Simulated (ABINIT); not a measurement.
## Run report: CdS, geometry relaxation (part 1 of 4)

- system: CdS (4 atoms in the cell)
- method: Kohn-Sham DFT of a periodic cell, LDA, JTH PAW LDA v2.0, no spin polarisation (ABINIT 10.8.3)

The structure derives from an entry of the Crystallography Open Database.

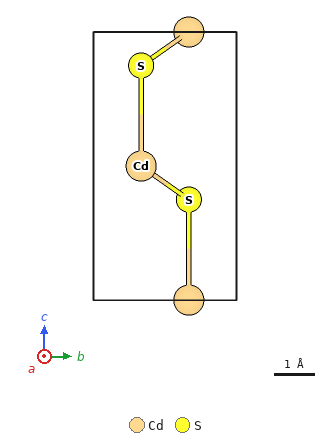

The input geometry (ball-and-stick view of the cell of the calculation, along the a axis).

Key numbers

```json
{"quantity": "outcome", "value": "converged"}
{"quantity": "space group (tolerance 0.01 Å)", "value": "P6₃mc (186)"}
{"quantity": "electrons treated", "value": "36"}
{"quantity": "free energy", "value": "−3161.4550 eV"}
{"quantity": "Fermi energy", "value": "4.383 eV"}
{"quantity": "gap on the k-point mesh", "value": "1.00 eV"}
{"quantity": "pressure", "value": "0.00 GPa"}
{"quantity": "final volume", "value": "95.51 Å³"}
{"quantity": "largest force (length of the vector) at the end", "value": "0.001 eV/Å"}
{"quantity": "final cell", "value": "a = 4.076 Å, b = 4.076 Å, c = 6.639 Å, α = 90.00°, β = 90.00°, γ = 120.00°"}
{"quantity": "hardware", "value": "1 thread of Intel Xeon (Granite Rapids), 64 GiB of memory available, shared host"}
{"quantity": "wall time", "value": "2.4 min"}
{"quantity": "peak memory", "value": "0.12 GiB"}
```

Input file
```
# Pseudopotentials
pp_dirpath "./"
pseudos "Cd.LDA_PW-JTH.xml, S.LDA_PW-JTH.xml"

# Structure
acell 7.8423634172 7.8423634172 12.7310849016
rprim
     1.0000000000     0.0000000000     0.0000000000
    -0.5000000000     0.8660254038     0.0000000000
     0.0000000000     0.0000000000     1.0000000000
ntypat 2
znucl 48 16
natom 4
typat 1 1 2 2
chkprim 0
chksymtnons 0
tolsym 1.0e-6
xred
            2/3            1/3            1/2
            1/3            2/3            0.0
            2/3            1/3            7/8
            1/3            2/3            3/8

# Plane-wave basis
ecut 15.0
pawecutdg 30.0
ecutsm 0.5

# k points
kptopt 1
ngkpt 5 5 3
nshiftk 1
shiftk 0.0 0.0 0.0

# Exchange and correlation
ixc 7

# Bands and occupations
nband 22
occopt 3
tsmear 0.05 eV

# SCF cycle
nstep 80
tolvrs 1.0e-12

# Output
iomode 3
prteig 0
prtebands 0
prtwf 0
prtden 0

# Relaxation
ionmov 22
optcell 2
ntime 50
tolmxf 2.0e-5
dilatmx 1.08
```

Run as:
```bash
abinit run.abi > log 2>&1
```

Output
```
.Version 10.8.3 of ABINIT
 Symmetries : space group P6_3 m c (#186); Bravais hP (primitive hexag.)
================================================================================
 Values of the parameters that define the memory need of the present run
     intxc =       0    ionmov =      22      iscf =      17    lmnmax =      18
     lnmax =       6     mgfft =      48  mpssoang =       3    mqgrid =    3391
     natom =       4  nloc_mem =       2    nspden =       1   nspinor =       1
    nsppol =       1      nsym =      12    n1xccc =       1    ntypat =       2
    occopt =       3   xclevel =       1
       mpw =        2418          nfft =       43200          nkpt =          10
 PAW method is used; the additional fine FFT grid is defined by:
   mgfftf=        72    nfftf =    145800
================================================================================
================================================================================

--------------------------------------------------------------------------------
------------- Echo of variables that govern the present computation ------------
--------------------------------------------------------------------------------
 -outvars: echo values of preprocessed input variables --------
            acell      7.8423634172E+00  7.8423634172E+00  1.2731084902E+01 Bohr
              amu      1.12411000E+02  3.20660000E+01
          chkprim           0
      chksymtnons           0
          dilatmx      1.08000000E+00
             ecut      1.50000000E+01 Hartree
           ecutsm      5.00000000E-01 Hartree
           ionmov          22
              ixc           7
         kptrlatt        5    0    0      0    5    0      0    0    3
          kptrlen      3.81932547E+01
            natom           4
            nband          22
            ngfft          30      30      48
          ngfftdg          45      45      72
             nkpt          10
            nstep          80
             nsym          12
            ntime          50
           ntypat           2
           occopt           3
          optcell           2
        pawecutdg      3.00000000E+01 Hartree
           prtden           0
        prtebands           0
           prteig           0
            prtwf           0
            rprim      1.0000000000E+00  0.0000000000E+00  0.0000000000E+00
                      -5.0000000000E-01  8.6602540380E-01  0.0000000000E+00
                       0.0000000000E+00  0.0000000000E+00  1.0000000000E+00
          spgroup         186
           tolmxf      2.00000000E-05
           tolsym      1.00000000E-06
           tolvrs      1.00000000E-12
           tsmear      1.83746611E-03 Hartree
            typat      1  1  2  2
           useylm           1
           xangst      2.0749999986E+00  1.1980018078E+00  3.3684999977E+00
                      -8.1421037665E-17  2.3960036156E+00  0.0000000000E+00
                       2.0749999986E+00  1.1980018078E+00  5.8948749960E+00
                      -8.1421037665E-17  2.3960036156E+00  2.5263749983E+00
            xcart      3.9211817086E+00  2.2638953150E+00  6.3655424508E+00
                      -1.5386346207E-16  4.5277906301E+00  0.0000000000E+00
                       3.9211817086E+00  2.2638953150E+00  1.1139699289E+01
                      -1.5386346207E-16  4.5277906301E+00  4.7741568381E+00
             xred      6.6666666667E-01  3.3333333333E-01  5.0000000000E-01
                       3.3333333333E-01  6.6666666667E-01  0.0000000000E+00
                       6.6666666667E-01  3.3333333333E-01  8.7500000000E-01
                       3.3333333333E-01  6.6666666667E-01  3.7500000000E-01
            znucl       48.00000   16.00000

================================================================================

 chkinp: Checking input parameters for consistency.

================================================================================
== DATASET  1 ==================================================================

--- !DatasetInfo
iteration_state: {dtset: 1, }
dimensions: {natom: 4, nkpt: 10, mband: 22, nsppol: 1, nspinor: 1, nspden: 1, mpw: 2418, }
cutoff_energies: {ecut:  15.0, pawecutdg:  30.0, }
electrons: {nelect:   3.60000000E+01, charge:   0.00000000E+00, occopt:   3.00000000E+00, tsmear:   1.83746611E-03, }
meta: {optdriver: 0, ionmov: 22, optcell: 2, iscf: 17, paral_kgb: 0, }
...

 Exchange-correlation functional for the present dataset will be:
  LDA: Perdew-Wang 92 LSD fit to Ceperley-Alder data - ixc=7
  J.P.Perdew and Y.Wang, PRB 45, 13244 (1992)

 Real(R)+Recip(G) space primitive vectors, cartesian coordinates (Bohr,Bohr^-1):
 R(1)=  7.8423634  0.0000000  0.0000000  G(1)=  0.1275126  0.0736194  0.0000000
 R(2)= -3.9211817  6.7916859  0.0000000  G(2)=  0.0000000  0.1472388  0.0000000
 R(3)=  0.0000000  0.0000000 12.7310849  G(3)=  0.0000000  0.0000000  0.0785479
 Unit cell volume ucvol=  6.7809411E+02 bohr^3
 Angles (23,13,12)=  9.00000000E+01  9.00000000E+01  1.20000000E+02 degrees

 Coarse grid specifications (used for wave-functions):

 getcut: wavevector=  0.0000  0.0000  0.0000  ngfft=  30  30  48
         ecut(hartree)=     17.496   => boxcut(ratio)=   2.00236

 Fine grid specifications (used for densities):

 getcut: wavevector=  0.0000  0.0000  0.0000  ngfft=  45  45  72
         ecut(hartree)=     34.992   => boxcut(ratio)=   2.10696

--- Pseudopotential description ------------------------------------------------
- pspini: atom type   1  psp file is ./Cd.LDA_PW-JTH.xml
 Pseudopotential format is: paw10
 basis_size (lnmax)=  6 (lmn_size= 18), orbitals=   0   0   1   1   2   2
 Spheres core radius: rc_sph= 2.50233826
 Shapefunction is BESSEL type: shapef(r,l)=aa(1,l)*jl(q(1,l)*r)+aa(2,l)*jl(q(2,l)*r)
 Radius for shape functions =  2.31074885
 Compensation charge density is not taken into account in XC energy/potential

- pspini: atom type   2  psp file is ./S.LDA_PW-JTH.xml
 Pseudopotential format is: paw10
 basis_size (lnmax)=  4 (lmn_size=  8), orbitals=   0   0   1   1
 Spheres core radius: rc_sph= 1.90380259
 Shapefunction is SIN type: shapef(r)=[sin(pi*r/rshp)/(pi*r/rshp)]**2
 Radius for shape functions =  1.40128485
 Compensation charge density is not taken into account in XC energy/potential

   1.99051833E+03                                ecore*ucvol(ha*bohr**3)
--------------------------------------------------------------------------------

================================================================================

=== [ionmov=22] Limited-memory Broyden-Fletcher-Goldfarb-Shanno method
================================================================================

--- Iteration: ( 1/50) Internal Cycle: (1/1)
--------------------------------------------------------------------------------

---SELF-CONSISTENT-FIELD CONVERGENCE--------------------------------------------

--- !BeginCycle
iteration_state: {dtset: 1, itime: 1, icycle: 1, }
solver: {iscf: 17, nstep: 80, nline: 4, wfoptalg: 10, }
tolerances: {tolvrs: 1.00E-12, }
...

     iter   Etot(hartree)      deltaE(h)  residm     nres2
 ETOT  1  -115.99133018121    -1.160E+02 1.515E-01 4.937E+00
 ETOT  2  -116.18273418048    -1.914E-01 1.355E-02 1.006E+00
 ETOT  3  -116.17888721037     3.847E-03 1.670E-03 1.340E-01
 ETOT  4  -116.17903360312    -1.464E-04 9.794E-04 1.556E-02
 ETOT  5  -116.17931647580    -2.829E-04 4.916E-04 2.046E-03
 ETOT  6  -116.17939901366    -8.254E-05 4.705E-04 3.310E-04
 ETOT  7  -116.17943318368    -3.417E-05 4.564E-04 1.133E-04
 ETOT  8  -116.17944547175    -1.229E-05 4.656E-04 2.908E-05
 ETOT  9  -116.17944970165    -4.230E-06 3.139E-04 4.014E-06
 ETOT 10  -116.17945152125    -1.820E-06 1.867E-04 3.615E-06
 ETOT 11  -116.17945212386    -6.026E-07 1.314E-04 5.203E-07
 ETOT 12  -116.17945236678    -2.429E-07 1.409E-05 1.982E-07
 ETOT 13  -116.17945246289    -9.611E-08 2.162E-05 2.412E-07
 ETOT 14  -116.17945250235    -3.946E-08 2.109E-06 2.622E-08
 ETOT 15  -116.17945251863    -1.628E-08 1.132E-06 3.290E-08
 ETOT 16  -116.17945252523    -6.594E-09 8.049E-07 1.668E-08
 ETOT 17  -116.17945252813    -2.905E-09 3.468E-07 5.116E-09
 ETOT 18  -116.17945252930    -1.168E-09 3.067E-07 1.646E-08
 ETOT 19  -116.17945252981    -5.079E-10 1.327E-07 8.045E-09
 ETOT 20  -116.17945252999    -1.830E-10 1.168E-07 1.083E-08
 ETOT 21  -116.17945253004    -4.864E-11 5.080E-08 2.920E-09
 ETOT 22  -116.17945253006    -2.088E-11 4.440E-08 1.103E-09
 ETOT 23  -116.17945253007    -1.261E-11 1.945E-08 2.630E-10
 ETOT 24  -116.17945253008    -6.267E-12 1.690E-08 2.722E-11
 ETOT 25  -116.17945253008    -2.544E-12 7.442E-09 1.671E-12
 ETOT 26  -116.17945253009    -2.103E-12 7.471E-09 1.953E-12
 ETOT 27  -116.17945253009     1.421E-13 3.704E-09 1.010E-12
 ETOT 28  -116.17945253009     5.684E-14 5.476E-09 2.240E-13

 At SCF step   28       nres2   =  2.24E-13 < tolvrs=  1.00E-12 =>converged.

 Cartesian components of stress tensor (hartree/bohr^3)
  sigma(1 1)=  1.10880463E-04  sigma(3 2)=  0.00000000E+00
  sigma(2 2)=  1.10880463E-04  sigma(3 1)=  0.00000000E+00
  sigma(3 3)=  9.17748828E-05  sigma(2 1)=  0.00000000E+00

--- !ResultsGS
iteration_state: {dtset: 1, itime: 1, icycle: 1, }
comment   : Summary of ground state results
lattice_vectors:
- [  7.8423634,   0.0000000,   0.0000000, ]
- [ -3.9211817,   6.7916859,   0.0000000, ]
- [  0.0000000,   0.0000000,  12.7310849, ]
lattice_lengths: [   7.84236,    7.84236,   12.73108, ]
lattice_angles: [ 90.000,  90.000, 120.000, ] # degrees, (23, 13, 12)
lattice_volume:   6.7809411E+02
convergence: {deltae:  5.684E-14, res2:  2.240E-13, residm:  5.476E-09, diffor: null, }
etotal    :  -1.16179453E+02
entropy   :   0.00000000E+00
fermie    :   1.38126303E-01
cartesian_stress_tensor: # hartree/bohr^3
- [  1.10880463E-04,   0.00000000E+00,   0.00000000E+00, ]
- [  0.00000000E+00,   1.10880463E-04,   0.00000000E+00, ]
- [  0.00000000E+00,   0.00000000E+00,   9.17748828E-05, ]
pressure_GPa:  -3.0748E+00
xred      :
- [  6.6667E-01,   3.3333E-01,   5.0000E-01, Cd]
- [  3.3333E-01,   6.6667E-01,   0.0000E+00, Cd]
- [  6.6667E-01,   3.3333E-01,   8.7500E-01,  S]
- [  3.3333E-01,   6.6667E-01,   3.7500E-01,  S]
cartesian_forces: # hartree/bohr
- [ -0.00000000E+00,  -0.00000000E+00,  -1.13148403E-03, ]
- [ -0.00000000E+00,  -0.00000000E+00,  -1.13148403E-03, ]
- [ -2.74676914E-28,  -1.58584790E-28,   1.13148403E-03, ]
- [  2.74676914E-28,   1.58584790E-28,   1.13148403E-03, ]
force_length_stats: {min:   1.13148403E-03, max:   1.13148403E-03, mean:   1.13148403E-03, }
...

 Integrated electronic density in atomic spheres:
 ------------------------------------------------
 Atom  Sphere_radius  Integrated_density
    1        2.50234         10.47629275
    2        2.50234         10.47629275
    3        1.90380          3.55527838
    4        1.90380          3.55527838

---OUTPUT-----------------------------------------------------------------------

 Cartesian coordinates (xcart) [bohr]
  3.92118170860000E+00  2.26389531504233E+00  6.36554245080000E+00
 -1.53863462074947E-16  4.52779063008465E+00  0.00000000000000E+00
  3.92118170860000E+00  2.26389531504233E+00  1.11396992889000E+01
 -1.53863462074947E-16  4.52779063008465E+00  4.77415683810000E+00
 Reduced coordinates (xred)
  6.66666666666667E-01  3.33333333333333E-01  5.00000000000000E-01
  3.33333333333333E-01  6.66666666666667E-01  0.00000000000000E+00
  6.66666666666667E-01  3.33333333333333E-01  8.75000000000000E-01
  3.33333333333333E-01  6.66666666666667E-01  3.75000000000000E-01
 Cartesian forces (fcart) [Ha/bohr]; max,rms= 1.13148E-03 6.53263E-04 (free atoms)
 -0.00000000000000E+00 -0.00000000000000E+00 -1.13148402722105E-03
 -0.00000000000000E+00 -0.00000000000000E+00 -1.13148402722105E-03
 -2.74676913569074E-28 -1.58584789986431E-28  1.13148402722105E-03
  2.74676913569074E-28  1.58584789986431E-28  1.13148402722105E-03
 Gradient of E wrt nuclear positions in reduced coordinates (gred)
  0.00000000000000E+00  0.00000000000000E+00  1.44050192153555E-02
  0.00000000000000E+00  0.00000000000000E+00  1.44050192153555E-02
  2.15411617852351E-27 -1.17869910553539E-43 -1.44050192153555E-02
 -2.15411617852351E-27  1.17869910553539E-43 -1.44050192153555E-02
 Scale of Primitive Cell (acell) [bohr]
  7.84236341720000E+00  7.84236341720000E+00  1.27310849016000E+01
 Real space primitive translations (rprimd) [bohr]
  7.84236341720000E+00  0.00000000000000E+00  0.00000000000000E+00
 -3.92118170860000E+00  6.79168594512698E+00  0.00000000000000E+00
  0.00000000000000E+00  0.00000000000000E+00  1.27310849016000E+01
 Unitary Cell Volume (ucvol) [Bohr^3]=  6.78094112398270E+02
 Angles (23,13,12)= [degrees]
  9.00000000000000E+01  9.00000000000000E+01  1.19999999999554E+02
 Lengths [Bohr]
  7.84236341720000E+00  7.84236341730569E+00  1.27310849016000E+01
 Stress tensor in cartesian coordinates (strten) [Ha/bohr^3]
  1.10880462851224E-04  0.00000000000000E+00  0.00000000000000E+00
  0.00000000000000E+00  1.10880462691667E-04  0.00000000000000E+00
  0.00000000000000E+00  0.00000000000000E+00  9.17748828044443E-05
 Total energy (etotal) [Ha]= -1.16179452530086E+02

--- Iteration: ( 2/50) Internal Cycle: (1/1)
```
